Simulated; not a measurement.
# TiO2: geometry relaxation (part 3 of 3)

TiO2 (slab, 9 atoms in the cell); DFT PBEsol, scalar-relativistic, plane waves, PAW, no spin polarisation; cutoff 420 eV, 9×6×1 k-mesh, Gaussian smearing of 0.05 eV. The structure derives from an entry of the Crystallography Open Database. The input holds or restrains some coordinates. It belongs to a series of runs on one base structure; here: clean slab, lower half held.

Geometry of the input (Å; fractional positions):
```
2.9390  0.0000  0.0000
0.0000  4.5912  0.0000
0.0000  0.0000  23.3870
O  0.5000  0.1956  0.3634
Ti 0.0000  0.0000  0.4018
O  0.5000  0.8044  0.4402
O  0.0000  0.3044  0.4616
Ti 0.5000  0.5000  0.5000
O  0.0000  0.6956  0.5384
O  0.5000  0.1956  0.5598
Ti 0.0000  0.0000  0.5982
O  0.5000  0.8044  0.6366
```

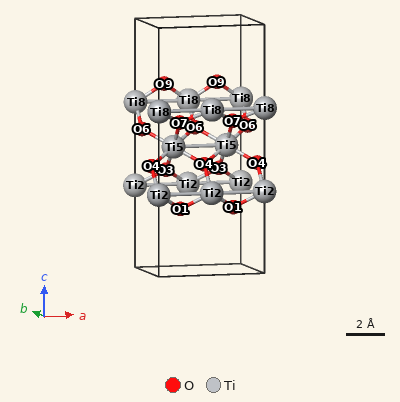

Figure 1. The geometry at step 4 of the log (ball-and-stick view of the 2 × 1 repeat of the cell, with the vacuum cut short, seen slightly off an axis; atoms are numbered from 1 in the order of the input).

```
WARN: The output density's exchange-correlation potential varies sharply where the density is thin. Do not read a vacuum level from v_tot or v_xc, or from such a field of the output density. On a cell that repeats whose density bears no net charge and no dipole along the vacuum's axis use v_es (v_loc + v_h of the components); under efield.dipole_correction with no amplitude use v_es + v_field, which holds any external_charges[].barrier, or the levels of the report's work_function block, which leave it out; under a non-zero efield.amplitude the vacuum is tilted and has no level; on a cell that repeats and bears such a dipole with no correction it is tilted too, and efield.dipole_correction with no amplitude gives each side of its ramp a level where efield: is served; in a cell that repeats whose density bears a net charge (total_charge, or a fill off its count) it is curved and has none; of a slab under crystal.periodic whose density bears no net charge use v_es, which has a level on each side, short of where the two are joined; of another it falls or rises all the way out and has none; of a slab beside external_charges read slab_vacuum_level instead, which it has where they leave it neutral. The grid or the basis barely resolves most such structure, and the values can differ between equally converged runs; as a rule a tighter scf.convergence.dr2_threshold does not remove it. Where the density itself ripples (under the LDA too) a higher basis.ecutwfc lessens it. The files hold the spikes' plane waves up to the density's cutoff. Files: v_tot_of_output_density and the like, and their columns of v_z.tsv (output.write_potential); v_xc_of_output_density and the like, and their columns of v_comp_z.tsv (output.write_potential_components). Measured: with its Gaussian average of σ = 0.25 Å subtracted twice, the exchange-correlation potential is over 0.1 eV at 499 of the grid points where the equally averaged density (valence and model cores) is under 1e-3 e/Å³, and 0.347 eV at the most among them, at an averaged density of 7.7e-4 e/Å³. The input density's (outcome.potential() and, of a run that writes arrays, v_tot and v_xc) is over 0.1 eV, so measured, at 307 points of its own thin density, 0.356 eV at the most. See output.write_potential in the manual, Limitations
SCF converged after 6 iterations
Free energy (F): -10797.297544 eV
Harris-Foulkes:  -10797.297544 eV  (|F-HF|=1.65e-8)
Internal energy: -10797.297544 eV  (E = F + TS)
E sigma→0 (E₀):  -10797.297544 eV
Fermi energy:    -1.647741 eV
Dipole field:    D = -0.002740 V/Å  (p = -0.004778 e·Å, saw-weighted, corrected)
Work function:   Φ+ = 6.6027 eV   Φ− = 6.5385 eV
Levels:          The Fermi level and band energies are counted from a zero that moves with the ramp; work functions are not
--- Per-component energies (eV) ---
  E_band       = -1398.077049
  E_kinetic    = 1861.377145
  E_local      = -72189.443510  (includes V_loc(G=0)·N_el)
  E_nonlocal   = 302.581875
  E_hartree    = 35133.347474
  E_xc         = -727.725764
  E_vxc        = -925.966567  (∫ρ·V_xc dr)
  E_paw        = -3973.601862  (= ΣΔE_a)
  E_vpaw       = -713.330751  (= ΣTr[D̂ρ^β])
  E_aug_tail   = 0.014993  (compensation charges beyond the density's cutoff)
  E_efield     = 0.000007  (sawtooth field / dipole correction)
  E_vefield    = -0.000781  (∫n·V_field dr)
  E_ewald      = 28795.522217
  E_core_change = 0.629880  (= ΣΔE_core)
  E_smearing   = -0.000000  (= −TS)
  E_closure    = 0.000000  (closes the sum)
  Σ components = -10797.297544   (vs F -10797.297544, Δ=0.00e0)
--- Forces (eV/Å), atoms counted from 1 ---
  atom   1  O      0.00000000    -2.18294467     0.99672155
  atom   2  Ti     0.00000000     3.43164216    -0.61979408
  atom   3  O      0.00000000    -0.89488369    -0.19106029
  atom   4  O      0.00000000    -0.35815344    -0.19227184
  atom   5  Ti     0.00000000    -0.00256668     0.00170770
  atom   6  O      0.00000000     0.00222171     0.00135903
  atom   7  O      0.00000000     0.00449967     0.00140554
  atom   8  Ti     0.00000000    -0.00364265     0.00767681
  atom   9  O      0.00000000     0.00380265    -0.00568120
  max |Σ_I F_I| component: 6.32e-5 eV/Å
--- Band table (eV; the first three rows and the last of 20) ---
  k-point 0: bands = ["-59.0855", "-58.8049", "-58.5854", "-35.5307", "-35.3987", "-35.3536", "-35.2865", "-35.1203", "-35.1149", "-34.9625", "-34.9033", "-34.7521", "-20.4468", "-19.5046", "-19.3404", "-19.0430", "-18.3035", "-17.7769", "-8.0167", "-7.2256", "-7.0779", "-6.6854", "-6.5143", "-5.8683", "-5.7774", "-5.5409", "-5.2728", "-4.5282", "-4.3692", "-4.1207", "-3.8675", "-3.8286", "-3.4912", "-2.9602", "-2.8508", "-2.8246", "-0.5746", "0.2259", "0.2840", "0.3452", "0.4530", "1.0732", "1.2026", "1.3892", "1.5137"]
  k-point 1: bands = ["-59.0855", "-58.8049", "-58.5854", "-35.5319", "-35.4000", "-35.3535", "-35.2863", "-35.1199", "-35.1148", "-34.9625", "-34.9033", "-34.7521", "-20.3893", "-19.5457", "-19.2987", "-19.0966", "-18.3095", "-17.7855", "-8.0011", "-7.2269", "-6.9755", "-6.6343", "-6.5222", "-5.8829", "-5.7707", "-5.4849", "-5.2569", "-4.5847", "-4.3766", "-4.1232", "-3.9494", "-3.8419", "-3.5505", "-3.0158", "-2.9595", "-2.8725", "-0.5568", "0.2337", "0.3438", "0.3533", "0.4969", "1.0844", "1.1718", "1.3880", "1.6006"]
  k-point 2: bands = ["-59.0854", "-58.8049", "-58.5854", "-35.5344", "-35.4024", "-35.3533", "-35.2859", "-35.1195", "-35.1143", "-34.9625", "-34.9033", "-34.7522", "-20.2521", "-19.5817", "-19.3634", "-19.1223", "-18.3234", "-17.8025", "-7.9862", "-7.2334", "-6.8285", "-6.5389", "-6.3227", "-5.8997", "-5.7692", "-5.4157", "-5.2102", "-4.7731", "-4.3944", "-4.2876", "-4.0692", "-3.7781", "-3.7491", "-3.2887", "-2.9711", "-2.9008", "-0.5574", "0.2382", "0.3858", "0.4083", "0.7677", "1.0822", "1.1173", "1.4159", "1.6290"]
  k-point 19: bands = ["-59.0411", "-58.7616", "-58.5387", "-35.8348", "-35.4136", "-35.3897", "-35.3433", "-35.2677", "-35.2575", "-35.0731", "-35.0141", "-34.8596", "-19.7035", "-19.2282", "-19.1391", "-18.8462", "-18.3324", "-17.7270", "-7.4869", "-7.4041", "-6.9247", "-6.7167", "-6.4897", "-6.2030", "-5.7468", "-5.3484", "-5.0193", "-4.8398", "-4.5740", "-4.1886", "-3.9635", "-3.7841", "-3.6385", "-3.3842", "-3.3061", "-2.9933", "-0.2033", "0.0718", "0.6180", "0.6625", "0.9844", "1.0791", "1.2141", "1.2746", "1.5012"]
--- Relaxed structure (7 steps of the walk, 7 accepted, 0 SCFs on fresh bases) ---
  F+E_penalty+E_count = -10797.29754382 eV   max|allowed force component| = 7.677e-3 eV/Å
  atoms:
    - { symbol: O, position: [0.5, 0.1955612559, 0.3634499676] }
    - { symbol: Ti, position: [0.0, 0.0, 0.4018418355] }
    - { symbol: O, position: [0.5, 0.8044387441000002, 0.4402337033] }
    - { symbol: O, position: [0.0, 0.3044387441, 0.4616081321] }
    - { symbol: Ti, position: [0.5, 0.48900941670496834, 0.5000053741975287] }
    - { symbol: O, position: [0.0, 0.7080597007099779, 0.537324489682985] }
    - { symbol: O, position: [0.5, 0.23154690543018192, 0.5619239666076419] }
    - { symbol: Ti, position: [0.0, -0.024875505159913724, 0.595851221297355] }
    - { symbol: O, position: [0.5, 0.868790802576331, 0.6379967589674042] }
```

## Trajectory as extended XYZ (Å, eV, eV/Å), 7 frames, from step=1 to step=7
```
9
Lattice="2.9390 0.0000 0.0000 0.0000 4.5912 0.0000 0.0000 0.0000 23.3870" Properties=species:S:1:pos:R:3:forces:R:3 step=1 energy=-10796.65738
O     1.4695    0.8979    8.5000    0.0000  -2.2607   1.0081
Ti    0.0000    0.0000    9.3979    0.0000   3.8003  -0.5447
O     1.4695    3.6934   10.2957    0.0000  -1.0474  -0.1031
O     0.0000    1.3978   10.7956    0.0000  -0.3929  -0.2743
Ti    1.4695    2.2956   11.6935    0.0000   0.0000   0.0000
O     0.0000    3.1935   12.5914    0.0000   0.3928   0.2742
O     1.4695    0.8979   13.0912    0.0000   1.0474   0.1031
Ti    0.0000    0.0000   13.9891    0.0000  -3.8003   0.5447
O     1.4695    3.6934   14.8870    0.0000   2.2606  -1.0080
9
Lattice="2.9390 0.0000 0.0000 0.0000 4.5912 0.0000 0.0000 0.0000 23.3870" Properties=species:S:1:pos:R:3:forces:R:3 step=2 energy=-10797.05095
O     1.4695    0.8979    8.5000    0.0000  -2.2512   1.0059
Ti    0.0000    0.0000    9.3979    0.0000   3.7827  -0.5601
O     1.4695    3.6934   10.2957    0.0000  -0.9913  -0.1261
O     0.0000    1.3978   10.7956    0.0000  -0.4904  -0.3204
Ti    1.4695    2.2932   11.6899    0.0000  -0.4744   0.1934
O     0.0000    3.1859   12.5766    0.0000   0.5773   0.4706
O     1.4695    0.9480   13.1403    0.0000   1.0028  -0.3981
Ti    0.0000   -0.0565   13.9696    0.0000  -2.3125   0.6486
O     1.4695    3.8439   14.9492    0.0000   1.1585  -0.9129
9
Lattice="2.9390 0.0000 0.0000 0.0000 4.5912 0.0000 0.0000 0.0000 23.3870" Properties=species:S:1:pos:R:3:forces:R:3 step=3 energy=-10797.20307
O     1.4695    0.8979    8.5000    0.0000  -2.1845   0.9977
Ti    0.0000    0.0000    9.3979    0.0000   3.4480  -0.6123
O     1.4695    3.6934   10.2957    0.0000  -0.9931   0.0779
O     0.0000    1.3978   10.7956    0.0000  -0.3245  -0.1911
Ti    1.4695    2.2376   11.7139    0.0000  -0.3057  -0.8642
O     0.0000    3.1601   12.6133    0.0000   0.9892   0.7706
O     1.4695    1.0089   13.0996    0.0000  -1.0343   1.2018
Ti    0.0000   -0.1819   14.0003    0.0000   0.1774  -1.3817
O     1.4695    3.9037   14.9675    0.0000   0.2305   0.0002
9
Lattice="2.9390 0.0000 0.0000 0.0000 4.5912 0.0000 0.0000 0.0000 23.3870" Properties=species:S:1:pos:R:3:forces:R:3 step=4 energy=-10797.26919
O     1.4695    0.8979    8.5000    0.0000  -2.1885   0.9940
Ti    0.0000    0.0000    9.3979    0.0000   3.4769  -0.6196
O     1.4695    3.6934   10.2957    0.0000  -0.8686  -0.1790
O     0.0000    1.3978   10.7956    0.0000  -0.3293  -0.2013
Ti    1.4695    2.2514   11.6931    0.0000  -0.1382   0.0193
O     0.0000    3.2437   12.5834    0.0000  -0.3565  -0.5384
O     1.4695    1.0589   13.1292    0.0000   0.4187  -0.4648
Ti    0.0000   -0.1023   13.8977    0.0000   0.3397   0.6020
O     1.4695    4.0531   14.8896    0.0000  -0.3562   0.3912
9
Lattice="2.9390 0.0000 0.0000 0.0000 4.5912 0.0000 0.0000 0.0000 23.3870" Properties=species:S:1:pos:R:3:forces:R:3 step=5 energy=-10797.29678
O     1.4695    0.8979    8.5000    0.0000  -2.1888   0.9957
Ti    0.0000    0.0000    9.3979    0.0000   3.4694  -0.6131
O     1.4695    3.6934   10.2957    0.0000  -0.8919  -0.1805
O     0.0000    1.3978   10.7956    0.0000  -0.3537  -0.2106
Ti    1.4695    2.2500   11.6923    0.0000  -0.0890   0.0743
O     0.0000    3.2426   12.5761    0.0000   0.0266  -0.0352
O     1.4695    1.0565   13.1371    0.0000   0.0455  -0.0432
Ti    0.0000   -0.1115   13.9379    0.0000  -0.0019   0.0284
O     1.4695    4.0020   14.9294    0.0000  -0.0156  -0.0175
9
Lattice="2.9390 0.0000 0.0000 0.0000 4.5912 0.0000 0.0000 0.0000 23.3870" Properties=species:S:1:pos:R:3:forces:R:3 step=6 energy=-10797.29737
O     1.4695    0.8979    8.5000    0.0000  -2.1853   0.9963
Ti    0.0000    0.0000    9.3979    0.0000   3.4475  -0.6168
O     1.4695    3.6934   10.2957    0.0000  -0.8933  -0.1868
O     0.0000    1.3978   10.7956    0.0000  -0.3552  -0.2026
Ti    1.4695    2.2471   11.6932    0.0000  -0.0379   0.0015
O     0.0000    3.2471   12.5699    0.0000   0.0242   0.0109
O     1.4695    1.0591   13.1373    0.0000   0.0083   0.0131
Ti    0.0000   -0.1135   13.9365    0.0000   0.0031  -0.0144
O     1.4695    3.9959   14.9248    0.0000  -0.0115  -0.0013
9
Lattice="2.9390 0.0000 0.0000 0.0000 4.5912 0.0000 0.0000 0.0000 23.3870" Properties=species:S:1:pos:R:3:forces:R:3 step=7 energy=-10797.29754
O     1.4695    0.8979    8.5000    0.0000  -2.1829   0.9967
Ti    0.0000    0.0000    9.3979    0.0000   3.4316  -0.6198
O     1.4695    3.6934   10.2957    0.0000  -0.8949  -0.1911
O     0.0000    1.3978   10.7956    0.0000  -0.3582  -0.1923
Ti    1.4695    2.2452   11.6936    0.0000  -0.0026   0.0017
O     0.0000    3.2509   12.5664    0.0000   0.0022   0.0014
O     1.4695    1.0631   13.1417    0.0000   0.0045   0.0014
Ti    0.0000   -0.1142   13.9352    0.0000  -0.0036   0.0077
O     1.4695    3.9888   14.9208    0.0000   0.0038  -0.0057
```

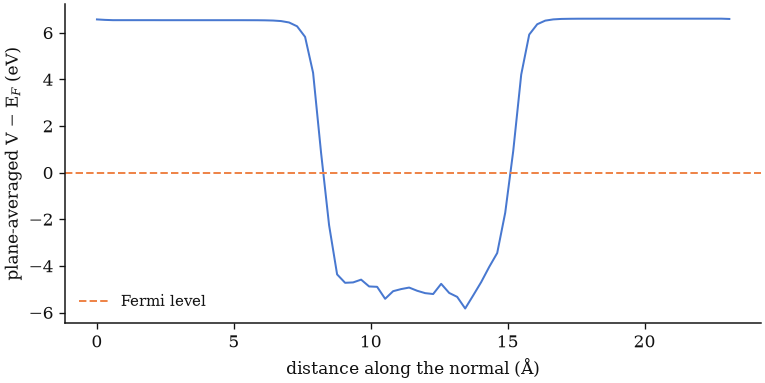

Figure 2. Plane average of the electrostatic potential energy of an electron across the cell, from the Fermi level. The vacuum level lies 6.60 eV above the Fermi level on the upper side and 6.54 eV on the lower.

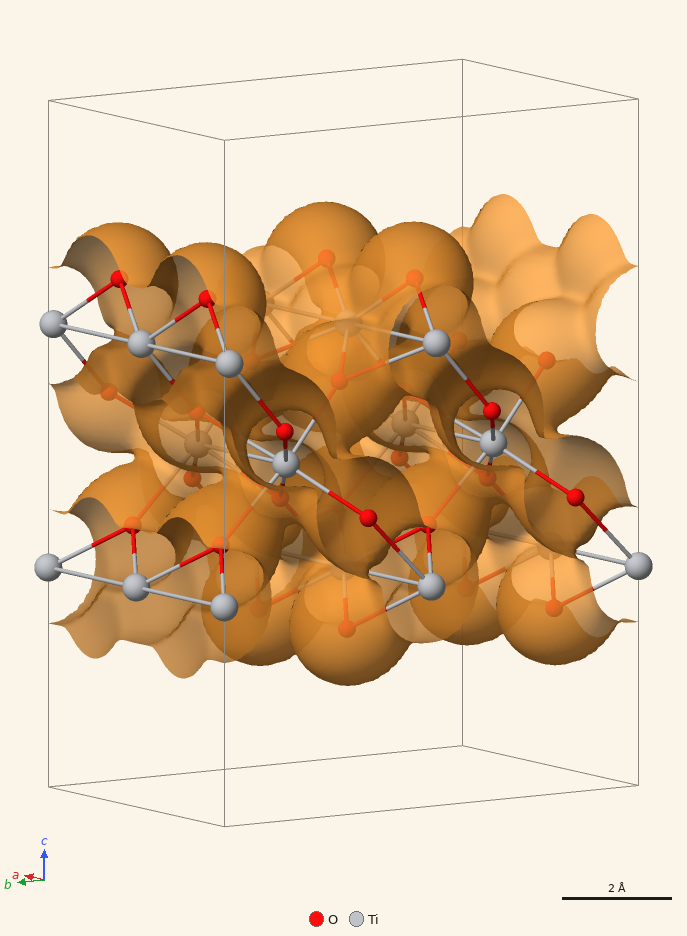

Figure 3. Isosurface of the valence charge density (pseudo) at 0.2 e/Å³ (orange), seen at an oblique angle. Sticks mark near contacts. At this value the density is joined into sheets; it holds about 95 % of the electrons treated as valence (semicore included). On the grid the lowest density along these lines, outside the cores, is 0.99 e/Å³ (Ti–O, 1.84 Å), 0.27 e/Å³ (Ti–Ti, 2.94 Å), 0.78 e/Å³ (Ti–O, 1.92 Å) and 0.66 e/Å³ (Ti–O, 1.98 Å). In a PAW calculation such maps are meaningful between the atoms, not at the nuclei.

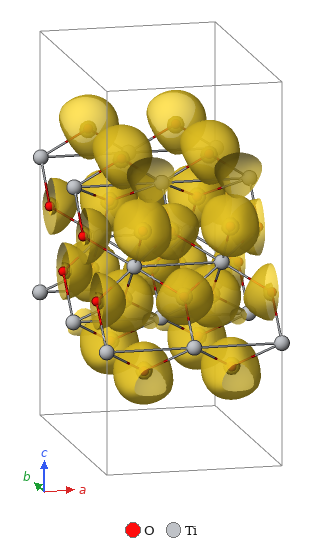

Figure 4. Isosurface of the electron localisation function at 0.6 (yellow), seen slightly off an axis. Only the valence region is drawn (cores and ρ < 0.01 e/Å³ removed). Sticks mark near contacts. Values along some short contacts: Ti–O (1.84 Å): the ELF is about 0.25 at the midpoint. Ti–Ti (2.94 Å): the ELF is about 0.15 at the midpoint.

## Results in brief

| quantity | value |
| --- | --- |
| outcome | converged under the restraints of the input |
| electrons treated | 72 |
| free energy | −10797.2975 eV |
| vacuum level above the Fermi level, top face | 6.60 eV |
| vacuum level above the Fermi level, bottom face | 6.54 eV |
| Fermi energy | −1.648 eV |
| gap on the k-point mesh | 2.15 eV |
| final volume | 315.58 Å³ |
| vacuum level above the Fermi level (upper face) | 6.60 eV |
| largest force (length of the vector) at the end, held atoms and coordinates included | 3.487 eV/Å |
| wall time | 41 s (CPU time 80 s) |
| peak memory | 0.68 GiB |

## Notes

The program warns: the exchange-correlation potential is rough where the density is thin.
